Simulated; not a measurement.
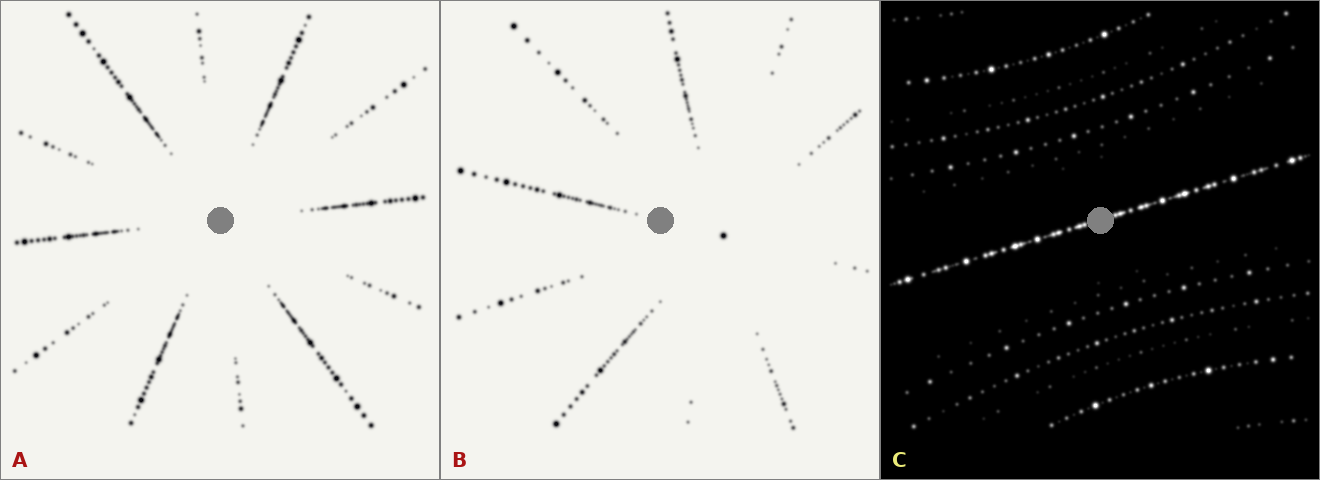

Simulated back-reflection Laue patterns (white X-rays, 0.45 to 2.2 Å, flat plate covering ±45° about the beam, kinematic intensities, seen from the source). Crystal: C, space group P6_3/mmc (No. 194), a = 2.459 Å, c = 29.261 Å (hexagonal axes). Structure: the end point of a relaxation with DFT PBEsol, scalar-relativistic, plane waves, PAW.

Question: The directions [001], [210], [211] point towards the source, in some order. Which is which?

Answer: A: [001], symmetry 6mm (a sixfold axis with mirror lines). B: [211], symmetry m (one mirror line). C: [210], symmetry 2mm (a twofold axis with two mirror lines). The Laue class is 6/mmm.

The PBEsol cell relaxation behind this (12 atoms in its input) took 9.2 min of wall time on one thread (processor not recorded). The program was a development build.
